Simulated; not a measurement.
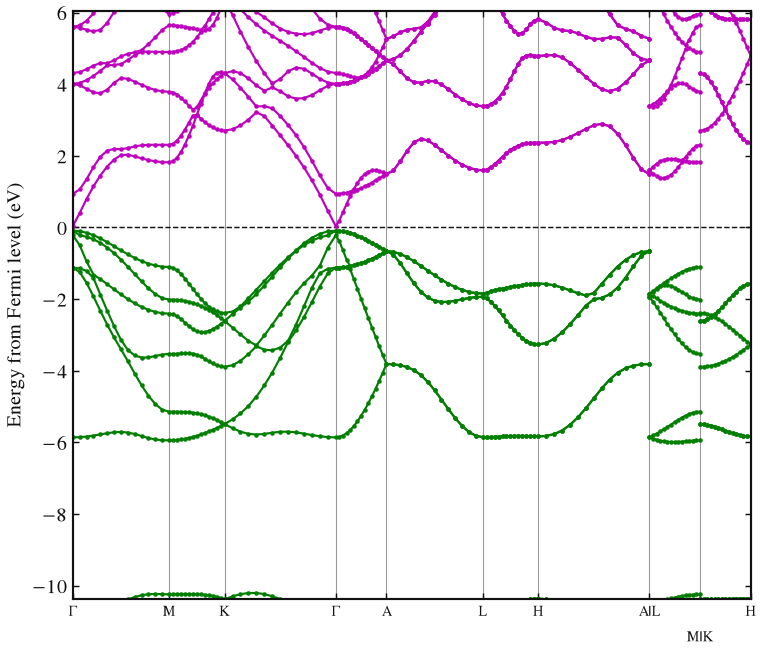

Band structure. Energies are counted from the Fermi level.

> Which of these calculations gave it?
A. CdO₂, space group Cm, 6 atoms in the primitive cell (a = 6.54 Å, b = 6.54 Å, c = 3.65 Å, α = 106.12°, β = 106.12°, γ = 130.97°); PBEsol+SOC
B. wurtzite InAs, space group P6_3mc, 4 atoms in the cell (a = 4.311 Å, c = 7.089 Å (hexagonal axes)); r2SCAN
C. CsCl-type TlCl, space group Pm-3m, 2 atoms in the cell, relaxed with r2SCAN (cubic a = 3.839 Å); PBE

B. The bands leave a gap. The gap along this path is 0.13 eV and direct: both edges lie at Γ. Two bands meet at the valence-band top at Γ: it is doubly degenerate (spin aside). The next level lies only 0.13 eV lower. The top valence band spans 2.4 eV and the lowest conduction band 3.2 eV. A hexagonal (primitive) lattice: the path Γ–M–K–Γ–A–L–H–A|L–M|K–H runs through the special points of its Brillouin zone.

Method: r2SCAN, built-in PAW, no spin polarisation, no spin-orbit coupling, 7×7×4 k mesh, 500 eV cutoff.

Spin-orbit coupling is left out, which matters for In and As. The PAW data sets were made with another functional. LDA, GGA and most meta-GGA functionals understate gaps. The usual form of InAs is zincblende.

Cost: 3 timed runs behind this (inputs of 2 to 6 atoms) took 1.1 s to 2.6 min of wall time each, on 2 threads of Arm Neoverse V1 or Intel Xeon Platinum 8488C (Sapphire Rapids). The hosts were shared with other jobs. The program was a development build.
